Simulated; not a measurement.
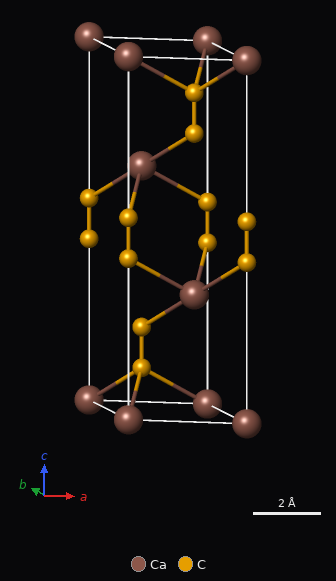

Phonons of solid CaC2 relaxed at 14 GPa, at the zone centre. A ball-and-stick model of the conventional cell (3 times the calculation's cell), seen slightly off an axis. Lengths and directions refer to the drawn axes.

Theory: DFT PBEsol, scalar-relativistic, plane waves, PAW.

Input
```yaml
crystal:
  lattice:
    - [1.8087886763, 1.0443046292, 3.6882043916]
    - [-1.8087886763, 1.0443046292, 3.6882043916]
    - [0.0, -2.0886092584, 3.6882043916]
  atoms:
    - { symbol: Ca, position: [0.0, 0.0, 0.0] }
    - { symbol: C, position: [0.5560901738, 0.5560901738, 0.5560901738] }
    - { symbol: C, position: [0.4439098262, 0.4439098262, 0.4439098262] }
basis:
  ecutwfc: 420
kpoints:
  mp_grid: { grid: [9, 9, 9] }
hamiltonian:
  xc: pbesol
scf:
  occupations: { method: fixed }
output:
  eigenvalues: true
phonons:
  method: dfpt
  dielectric: true
  rigid_motions: translations
  eigenvectors: true
```

Frequencies are those without the non-analytic (LO–TO) term.

List the optical modes.

The calculation's cell holds 3 atoms, so there are 6 optical modes, in 4 levels. The optical modes span A₂u + E_g + E_u + A₁g. No level is unstable.

```
level  symmetry  frequency (cm⁻¹)         activity
    1       A₂u               298  infrared-active
    2       E_g               321     Raman-active
    3       E_u               383  infrared-active
    4       A₁g              1971     Raman-active
```

The displacement patterns (one member of each degenerate set):

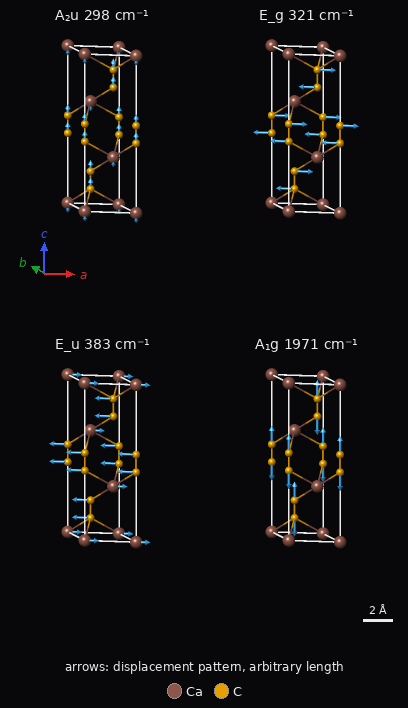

The PBEsol phonon run behind this needed 89 s on one thread (processor not recorded). The program was a development build.
